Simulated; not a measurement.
**Single-point calculation of FeCo3 (part 1 of 2)**

- system: FeCo3 (Pm-3m, 8 atoms in the cell)
- method: DFT PBEsol, scalar-relativistic, plane waves, PAW, spin-polarised

The structure derives from a Materials Project entry. It belongs to a series of runs on one base structure; here: antiferromagnetic, doubled cell, propagation vector (0, 1/2, 1/2). Figures and captions count atoms from 1; the log counts them from 0 in places.

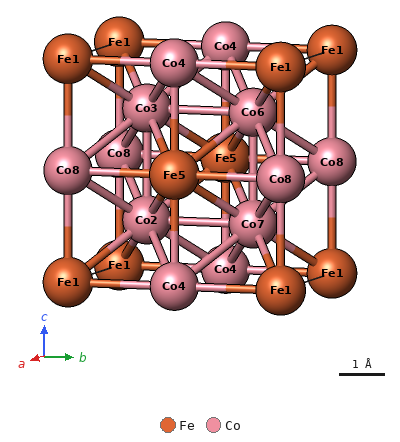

**Figure 1.** The structure (ball-and-stick view of the reduced cell, seen slightly off an axis; atoms are numbered from 1 in the order of the input). An atom can appear more than once, as a periodic image.

Results in brief

```json
{"quantity": "outcome", "value": "converged"}
{"quantity": "space group (tolerance 0.01 Å)", "value": "Pm-3m (221)"}
{"quantity": "electrons treated", "value": "134"}
{"quantity": "free energy", "value": "−39454.4341 eV"}
{"quantity": "Fermi energy", "value": "18.319 eV"}
{"quantity": "gap on the k-point mesh", "value": "none (metallic)"}
{"quantity": "net moment of the cell", "value": "0.00 μB"}
{"quantity": "integrated absolute moment", "value": "9.60 μB"}
{"quantity": "pressure", "value": "−17.09 GPa"}
{"quantity": "largest force (length of the vector)", "value": "0.158 eV/Å"}
{"quantity": "hardware", "value": "1 thread of Intel Xeon @ 2.50GHz (Skylake/Cascade Lake), 192 GiB of memory available, shared host"}
{"quantity": "wall time", "value": "7.4 min"}
{"quantity": "peak memory", "value": "1.5 GiB"}
```

Notes

The cell is under a tension of 17.1 GPa at this level, so it is not at its volume of zero pressure.

Input
```yaml
crystal:
  lattice:
    - [3.53570262, 0.0, 0.0]
    - [0.0, 3.53570262, 3.53570262]
    - [0.0, 0.0, 7.07140524]
  atoms:
    - { symbol: Fe, position: [0.0, 0.0, 0.0], spin: 4.0 }
    - { symbol: Co, position: [0.5, 0.5, 0.75], spin: 3.0 }
    - { symbol: Co, position: [0.5, 0.0, 0.25], spin: 3.0 }
    - { symbol: Co, position: [0.0, 0.5, 0.0], spin: 3.0 }
    - { symbol: Fe, position: [0.0, 0.0, 0.5], spin: -4.0 }
    - { symbol: Co, position: [0.5, 0.5, 0.25], spin: -3.0 }
    - { symbol: Co, position: [0.5, 0.0, 0.75], spin: -3.0 }
    - { symbol: Co, position: [0.0, 0.5, 0.5], spin: -3.0 }
basis:
  ecutwfc: 420
kpoints:
  mp_grid: { grid: [12, 12, 6] }
hamiltonian:
  xc: pbesol
scf:
  occupations: { method: gaussian, width: 0.1 }
  lower_state_search: "off"
output:
  forces: true
  stress: true
  eigenvalues: true
  populations: true
magnetization:
  spin_polarized: true
```

Run as:
```bash
dft run input.yaml --threads 1 --pin off --max-ram 2560MiB --backend cpu --events-out ev --progress --plain --runs-dir out
```

Output
```
Engine: dft, x86_64-unknown-linux-gnu
Pseudopotentials: kind: paw
Pseudopotential: Fe, paw, valence charge 16, recommended cutoff 420 eV (normal), Fe.paw
Pseudopotential: Co, paw, valence charge 17, recommended cutoff 420 eV (normal), Co.paw
Functional definition: PBEsol
  exchange = pbesol_x
  correlation = pbesol_c
Crystal: 8 atoms, lattice volume = 88.401 Å³
Basis set: ecut = 420 eV, 1719 PW (Γ), exchange–correlation on 48×72×96 points (8 copies of the dense FFT grid, shifted against one another)
Bands: 96, of which v1, the nominal top of the filled ones, is band 67 counted from 1 (66 counted from 0)
Symmetry: 4 space group operations
Space group: Pmm2 (ITA 25), of the structure as read, at distance tolerance 4.5e-5 Å
Magnetic group: BNS 25.64 (UNI 162), of the structure as read, at distance tolerance 4.5e-5 Å
k-points: 175 of 864 (time reversal used)
Non-local potential: Fe, projectors of the file, l = 0: 3, l = 1: 2, l = 2: 3, l = 3: 1
Non-local potential: Co, projectors of the file, l = 0: 3, l = 1: 2, l = 2: 3, l = 3: 1
PAW form: soft (Blöchl's): semilocal exchange-correlation on the pseudo side does not see the compensation charge
PAW frozen core: Fe, regenerated for the run's functional, and the local potential with it (the file was generated under x = pbe(κ = 0.804, μ = 0.2195149727645171), c = pbe(β = 0.06672455060314922))
PAW frozen core: Co, regenerated for the run's functional, and the local potential with it (the file was generated under x = pbe(κ = 0.804, μ = 0.2195149727645171), c = pbe(β = 0.06672455060314922))
PAW one-centre angular grid: Fe, 590 points (default); XC on 64 Gauss nodes
PAW one-centre angular grid: Co, 590 points (default); XC on 64 Gauss nodes
Initial density: superposition of atomic densities (chi_scale 0.1, normalization cell)
Starting moments: Σ|m| = 26 μB on 8 of 8 sites
Starting magnetic order: antiferromagnet; a translation exchanges its spin sublattices: spin-degenerate at every k-point
Initial wavefunctions: pseudopotential atomic-orbital guess
Functional: x = pbesol(κ = 0.804, μ = 0.12345679012345678), c = pbesol(β = 0.046)
SCF iter   1: F=—  HF=-39452.213441 eV  |F-HF|=—  |Δ(HF+E_count)|=         —  Δρ=1.33e-1 (↑1.33e-1 ↓1.33e-1)  dr2=4.85e0  dr2_m=1.28e1  M=0.000 μB ∫|m|=16.886 μB  β_m=0.30  ethr=3.10e-3  ⟨swp⟩=4.4  Hψ=53458  notcnv=0  defer=1260
Mixer restart at iter 1: flushing history
preconditioner: auto → Kerker (q_TF=auto, 2.924 Å⁻¹)  [metal: Δε(μ)=0.001 eV  Ē_g=10.546 eV  σ=0.100 eV  W_gap=0.01  n_scr=38 (ndim 8)  ℏωp=33.0 eV  f_vac=0.000  D(μ)=10.51/eV (n_scr^D=160)]
spin=Collinear: Kerker preconditioning applied to the charge; magnetization (m = ρ↑ − ρ↓) channel mixes plain (no charge-response kernel on spin).
spin-set hold released at iteration 1 (the charge has settled, or the pull on large starting moments outlasts its swing): the magnetisation degrees of freedom join the quasi-Newton model from the next iteration; the mixer history was flushed
SCF iter   2: F=—  HF=-39452.670530 eV  |F-HF|=—  |Δ(HF+E_count)|=   4.57e-1  Δρ=9.71e-2 (↑9.71e-2 ↓9.71e-2)  dr2=1.90e0  dr2_m=7.00e0  M=0.000 μB ∫|m|=16.320 μB  β_m=0.57  ethr=3.10e-3  ⟨swp⟩=2.0  Hψ=21068  notcnv=0  defer=3311
SCF iter   3: F=—  HF=-39455.855422 eV  |F-HF|=—  |Δ(HF+E_count)|=    3.18e0  Δρ=1.61e-1 (↑1.61e-1 ↓1.61e-1)  dr2=4.90e1  dr2_m=8.86e0  M=0.000 μB ∫|m|=13.874 μB  β_m=0.37  ethr=1.42e-3  ⟨swp⟩=3.2  Hψ=25631  notcnv=0  defer=3298  recentre
SCF iter   4: F=—  HF=-39454.654089 eV  |F-HF|=—  |Δ(HF+E_count)|=    1.20e0  Δρ=9.54e-2 (↑9.54e-2 ↓9.54e-2)  dr2=1.46e1  dr2_m=3.02e0  M=0.000 μB ∫|m|=14.124 μB  β_m=0.42  ethr=1.42e-3  ⟨swp⟩=3.0  Hψ=34836  notcnv=0  defer=3305
SCF iter   5: F=—  HF=-39455.456431 eV  |F-HF|=—  |Δ(HF+E_count)|=   8.02e-1  Δρ=1.15e-1 (↑1.15e-1 ↓1.15e-1)  dr2=3.37e1  dr2_m=1.68e0  M=0.000 μB ∫|m|=11.699 μB  β_m=0.28  ethr=1.42e-3  ⟨swp⟩=3.5  Hψ=26933  notcnv=0  defer=3304
SCF iter   6: F=—  HF=-39454.419261 eV  |F-HF|=—  |Δ(HF+E_count)|=    1.04e0  Δρ=2.21e-2 (↑2.21e-2 ↓2.21e-2)  dr2=8.08e-1  dr2_m=1.66e-1  M=0.000 μB ∫|m|=11.217 μB  β_m=0.51  ethr=1.42e-3  ⟨swp⟩=2.1  Hψ=21115  notcnv=0  defer=3251
SCF iter   7: F=—  HF=-39454.411015 eV  |F-HF|=—  |Δ(HF+E_count)|=   8.25e-3  Δρ=1.97e-2 (↑1.97e-2 ↓1.97e-2)  dr2=5.61e-1  dr2_m=1.60e-1  M=0.000 μB ∫|m|=10.979 μB  β_m=0.75  ethr=6.03e-4  ⟨swp⟩=2.0  Hψ=15365  notcnv=0  defer=3251
SCF iter   8: F=—  HF=-39454.415051 eV  |F-HF|=—  |Δ(HF+E_count)|=   4.04e-3  Δρ=8.00e-3 (↑8.00e-3 ↓8.00e-3)  dr2=4.35e-2  dr2_m=3.53e-2  M=0.000 μB ∫|m|=10.829 μB  β_m=0.82  ethr=4.18e-4  ⟨swp⟩=2.1  Hψ=20370  notcnv=0  defer=3251
SCF iter   9: F=—  HF=-39454.420438 eV  |F-HF|=—  |Δ(HF+E_count)|=   5.39e-3  Δρ=5.35e-3 (↑5.35e-3 ↓5.35e-3)  dr2=2.45e-2  dr2_m=1.54e-2  M=0.000 μB ∫|m|=10.573 μB  β_m=0.72  ethr=3.24e-5  ⟨swp⟩=2.0  Hψ=19454  notcnv=0  defer=3249
SCF iter  10: F=—  HF=-39454.428130 eV  |F-HF|=—  |Δ(HF+E_count)|=   7.69e-3  Δρ=5.14e-3 (↑5.14e-3 ↓5.14e-3)  dr2=2.38e-2  dr2_m=1.35e-2  M=0.000 μB ∫|m|=10.166 μB  β_m=0.95  ethr=1.83e-5  ⟨swp⟩=2.0  Hψ=21491  notcnv=0  defer=3242
SCF iter  11: F=—  HF=-39454.433962 eV  |F-HF|=—  |Δ(HF+E_count)|=   5.83e-3  Δρ=7.69e-3 (↑7.69e-3 ↓7.69e-3)  dr2=1.21e-1  dr2_m=1.61e-2  M=0.000 μB ∫|m|=10.075 μB  β_m=0.96  ethr=1.77e-5  ⟨swp⟩=1.2  Hψ=17545  notcnv=0  defer=3224  recentre
SCF iter  12: F=—  HF=-39454.434587 eV  |F-HF|=—  |Δ(HF+E_count)|=   6.25e-4  Δρ=4.82e-3 (↑4.82e-3 ↓4.82e-3)  dr2=6.31e-2  dr2_m=3.62e-3  M=0.000 μB ∫|m|=9.935 μB  β_m=0.92  ethr=1.77e-5  ⟨swp⟩=2.0  Hψ=21290  notcnv=0  defer=3226
SCF iter  13: F=—  HF=-39454.436083 eV  |F-HF|=—  |Δ(HF+E_count)|=   1.50e-3  Δρ=6.16e-3 (↑6.16e-3 ↓6.16e-3)  dr2=8.37e-2  dr2_m=8.59e-3  M=0.000 μB ∫|m|=9.881 μB  β_m=0.96  ethr=1.77e-5  ⟨swp⟩=2.0  Hψ=20994  notcnv=0  defer=3223
SCF iter  14: F=—  HF=-39454.437832 eV  |F-HF|=—  |Δ(HF+E_count)|=   1.75e-3  Δρ=3.61e-3 (↑3.61e-3 ↓3.61e-3)  dr2=2.88e-2  dr2_m=1.04e-3  M=0.000 μB ∫|m|=9.836 μB  β_m=0.77  ethr=1.77e-5  ⟨swp⟩=2.0  Hψ=20867  notcnv=0  defer=3223
SCF iter  15: F=—  HF=-39454.437016 eV  |F-HF|=—  |Δ(HF+E_count)|=   8.16e-4  Δρ=6.55e-3 (↑6.55e-3 ↓6.55e-3)  dr2=9.50e-2  dr2_m=9.08e-3  M=0.000 μB ∫|m|=9.755 μB  β_m=0.28  ethr=1.77e-5  ⟨swp⟩=2.0  Hψ=22656  notcnv=0  defer=3223  recentre
SCF iter  16: F=—  HF=-39454.434905 eV  |F-HF|=—  |Δ(HF+E_count)|=   2.11e-3  Δρ=2.16e-3 (↑2.16e-3 ↓2.16e-3)  dr2=9.71e-3  dr2_m=6.56e-4  M=0.000 μB ∫|m|=9.823 μB  β_m=0.71  ethr=1.77e-5  ⟨swp⟩=2.0  Hψ=21639  notcnv=0  defer=3227
SCF iter  17: F=—  HF=-39454.434205 eV  |F-HF|=—  |Δ(HF+E_count)|=   7.00e-4  Δρ=1.28e-3 (↑1.28e-3 ↓1.28e-3)  dr2=4.28e-3  dr2_m=1.22e-4  M=0.000 μB ∫|m|=9.719 μB  β_m=0.85  ethr=7.24e-6  ⟨swp⟩=2.0  Hψ=20205  notcnv=0  defer=3223
SCF iter  18: F=—  HF=-39454.434108 eV  |F-HF|=—  |Δ(HF+E_count)|=   9.66e-5  Δρ=5.17e-4 (↑5.17e-4 ↓5.17e-4)  dr2=5.83e-4  dr2_m=4.88e-5  M=0.000 μB ∫|m|=9.658 μB  β_m=0.93  ethr=3.19e-6  ⟨swp⟩=1.5  Hψ=15905  notcnv=0  defer=3224
SCF iter  19: F=—  HF=-39454.434112 eV  |F-HF|=—  |Δ(HF+E_count)|=   3.92e-6  Δρ=2.41e-4 (↑2.41e-4 ↓2.41e-4)  dr2=1.35e-4  dr2_m=6.57e-6  M=0.000 μB ∫|m|=9.611 μB  β_m=0.87  ethr=4.35e-7  ⟨swp⟩=2.0  Hψ=18291  notcnv=0  defer=3224
SCF iter  20: F=—  HF=-39454.434106 eV  |F-HF|=—  |Δ(HF+E_count)|=   6.42e-6  Δρ=1.90e-4 (↑1.90e-4 ↓1.90e-4)  dr2=8.26e-5  dr2_m=7.28e-6  M=0.000 μB ∫|m|=9.595 μB  β_m=0.88  ethr=1.01e-7  ⟨swp⟩=1.7  Hψ=15680  notcnv=0  defer=3224
SCF iter  21: F=—  HF=-39454.434111 eV  |F-HF|=—  |Δ(HF+E_count)|=   4.98e-6  Δρ=3.87e-4 (↑3.87e-4 ↓3.87e-4)  dr2=3.73e-4  dr2_m=2.11e-5  M=0.000 μB ∫|m|=9.592 μB  β_m=0.88  ethr=6.17e-8  ⟨swp⟩=1.0  Hψ=13743  notcnv=0  defer=3223
SCF iter  22: F=—  HF=-39454.434112 eV  |F-HF|=—  |Δ(HF+E_count)|=   9.93e-7  Δρ=3.94e-4 (↑3.94e-4 ↓3.94e-4)  dr2=3.79e-4  dr2_m=2.21e-5  M=0.000 μB ∫|m|=9.591 μB  β_m=0.94  ethr=6.17e-8  ⟨swp⟩=1.0  Hψ=13593  notcnv=0  defer=3223
SCF iter  23: F=—  HF=-39454.434102 eV  |F-HF|=—  |Δ(HF+E_count)|=   9.63e-6  Δρ=1.94e-4 (↑1.94e-4 ↓1.94e-4)  dr2=9.42e-5  dr2_m=4.76e-6  M=0.000 μB ∫|m|=9.591 μB  β_m=0.84  ethr=6.17e-8  ⟨swp⟩=1.0  Hψ=13593  notcnv=0  defer=3223
SCF iter  24: F=—  HF=-39454.434099 eV  |F-HF|=—  |Δ(HF+E_count)|=   2.98e-6  Δρ=3.17e-5 (↑3.17e-5 ↓3.17e-5)  dr2=2.49e-6  dr2_m=7.92e-8  M=0.000 μB ∫|m|=9.594 μB  β_m=0.69  ethr=6.17e-8  ⟨swp⟩=1.0  Hψ=13596  notcnv=0  defer=3223
SCF iter  25: F=—  HF=-39454.434099 eV  |F-HF|=—  |Δ(HF+E_count)|=   8.36e-8  Δρ=2.06e-5 (↑2.06e-5 ↓2.06e-5)  dr2=1.06e-6  dr2_m=5.15e-8  M=0.000 μB ∫|m|=9.594 μB  β_m=0.85  ethr=1.86e-9  ⟨swp⟩=1.0  Hψ=13580  notcnv=0  defer=3223
SCF iter  26: F=—  HF=-39454.434099 eV  |F-HF|=—  |Δ(HF+E_count)|=   2.23e-8  Δρ=8.61e-6 (↑8.61e-6 ↓8.61e-6)  dr2=1.90e-7  dr2_m=4.31e-9  M=0.000 μB ∫|m|=9.594 μB  β_m=0.69  ethr=7.88e-10  ⟨swp⟩=1.0  Hψ=13561  notcnv=0  defer=3223
SCF iter  27: F=-39454.434099 eV  HF=-39454.434099 eV  |F-HF|=1.60e-8  |Δ(HF+E_count)|=   1.01e-8  Δρ=2.57e-6 (↑2.57e-6 ↓2.57e-6)  dr2=1.69e-8  dr2_m=1.25e-9  M=0.000 μB ∫|m|=9.594 μB  ethr=7.46e-11  ⟨swp⟩=9.3  Hψ=79299  notcnv=0
SCF 1 converged in 27 iterations: F = -39454.434099 eV  dr2 = 1.69e-8
  greatest PAW one-centre occupation: 1.001 electrons in one spin orbital (limit 2), on the Fe atom at site 4 (counted from 0), in its partial waves of l = 1
```

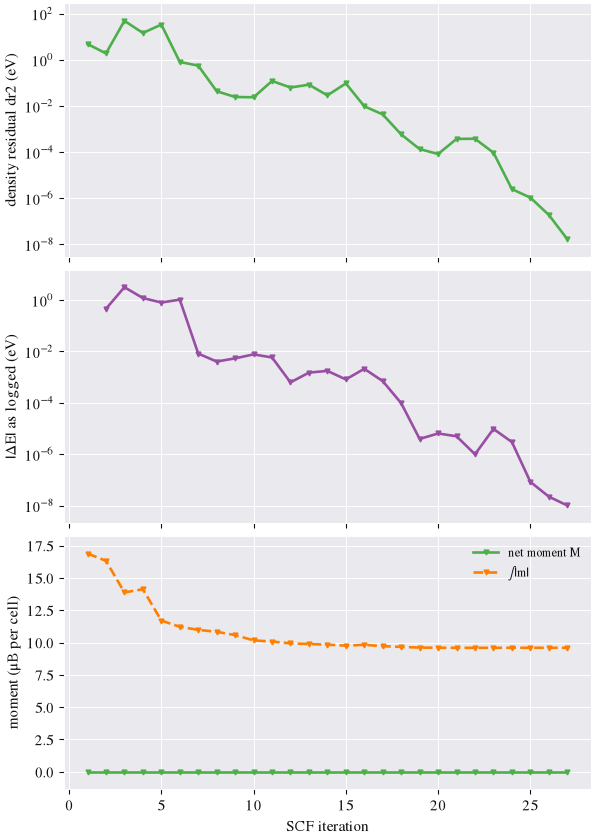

**Figure 2.** Convergence of the self-consistent field: density residual dr2, size of the energy change and magnetic moment against the SCF iteration. The residual falls unevenly and jumps up by a factor of two or more 5 times on the way down. The net moment stays at 0.0 μB per cell.
